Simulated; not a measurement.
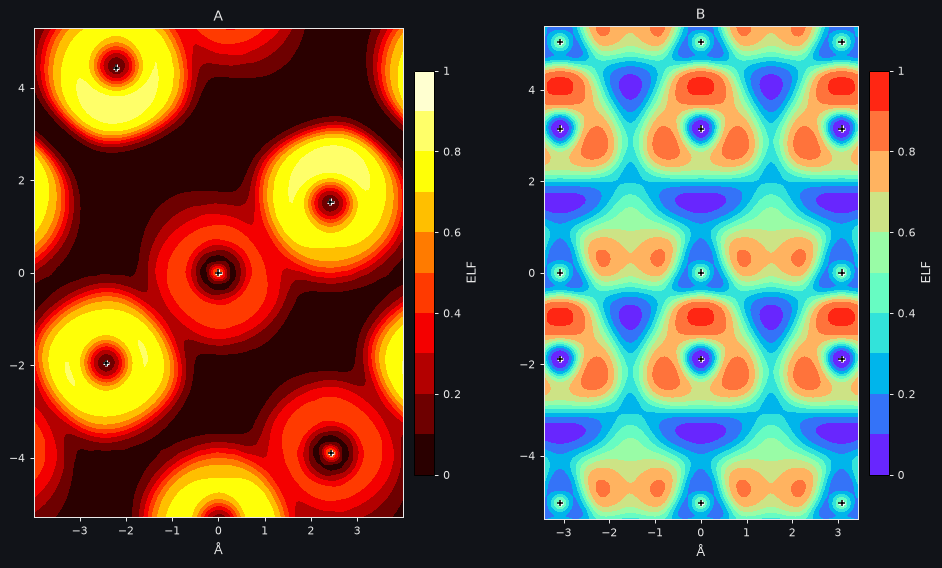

The electron localisation function of 2 systems, each on a plane through atoms (crosses mark nuclei in the plane).

The calculation used DFT PBEsol, scalar-relativistic, plane waves, PAW.

System 1: Bi₂TeSe₂, the (010) plane of the conventional cell. Space group C2/m; a generated structure, not necessarily the stable one.

```cif
data_structure
_symmetry_space_group_name_H-M 'P 1'
_symmetry_Int_Tables_number 1
_cell_length_a 7.2844
_cell_length_b 12.6416
_cell_length_c 10.1199
_cell_angle_alpha 90.000
_cell_angle_beta 102.673
_cell_angle_gamma 90.000
_cell_volume 909.20
loop_
_atom_site_label
_atom_site_type_symbol
_atom_site_fract_x
_atom_site_fract_y
_atom_site_fract_z
_atom_site_occupancy
Bi1 Bi 0.39630 0.00000 0.19738 1
Bi2 Bi 0.89630 0.50000 0.19738 1
Bi3 Bi 0.39310 0.67251 0.19769 1
Bi4 Bi 0.89310 0.17251 0.19769 1
Bi5 Bi 0.39310 0.32749 0.19769 1
Bi6 Bi 0.89310 0.82749 0.19769 1
Bi7 Bi 0.10370 0.50000 0.80262 1
Bi8 Bi 0.60370 0.00000 0.80262 1
Bi9 Bi 0.10690 0.17251 0.80231 1
Bi10 Bi 0.60690 0.67251 0.80231 1
Bi11 Bi 0.10690 0.82749 0.80231 1
Bi12 Bi 0.60690 0.32749 0.80231 1
Te1 Te 0.00000 0.00000 0.00000 1
Te2 Te 0.50000 0.50000 0.00000 1
Se1 Se 0.00000 0.66366 0.00000 1
Se2 Se 0.50000 0.16366 0.00000 1
Se3 Se 0.00000 0.33634 0.00000 1
Se4 Se 0.50000 0.83634 0.00000 1
Te3 Te 0.21167 0.00000 0.62141 1
Te4 Te 0.71167 0.50000 0.62141 1
Se5 Se 0.22708 0.66436 0.64671 1
Se6 Se 0.72708 0.16436 0.64671 1
Se7 Se 0.22708 0.33564 0.64671 1
Se8 Se 0.72708 0.83564 0.64671 1
Te5 Te 0.28833 0.50000 0.37859 1
Te6 Te 0.78833 0.00000 0.37859 1
Se9 Se 0.27292 0.16436 0.35329 1
Se10 Se 0.77292 0.66436 0.35329 1
Se11 Se 0.27292 0.83564 0.35329 1
Se12 Se 0.77292 0.33564 0.35329 1
```

System 2: SiC, the (100) plane of the conventional cell. Space group P6₃mc; a cell that goes back to a database of computed crystals (as listed there, or changed since), not necessarily the ambient phase.

```xyz
8
Lattice="3.0780 0.0000 0.0000 -1.5390 2.6657 0.0000 0.0000 0.0000 10.0757" Properties=species:S:1:pos:R:3 pbc="T T T"
Si    1.5390    0.8885    9.4493
Si    0.0000    1.7771    4.4114
Si    0.0000    0.0000    6.9311
Si    0.0000    0.0000    1.8932
C     1.5390    0.8885    7.5550
C     0.0000    1.7771    2.5171
C     0.0000    0.0000    5.0424
C     0.0000    0.0000    0.0045
```

> Match each panel to its system.

Panel A is system 1, Bi₂TeSe₂: the plane holds Bi and Se. Bi–Se (2.87 Å): the ELF is about 0.45 at the midpoint and 0.35 at its lowest between the atoms. Panel B is system 2, SiC: the plane holds Si and C. Si–C (1.89 Å): the ELF peaks at about 0.95 between the atoms, as expected for a covalent bond.

Time and hardware: of two timed runs behind this (PBEsol cell relaxation; inputs of 8 to 15 atoms), the shorter needed 11 s of wall time and the longer 7.5 min, on 4 threads of Arm Neoverse V1 or Intel Xeon at 2.6 GHz (Ice Lake). Launch command: `dft run input.yaml --threads 4 --pin off --max-ram 10240MiB --backend cpu --events-out ev --progress --plain --runs-dir out`. The hosts were shared, and the program was a development build.
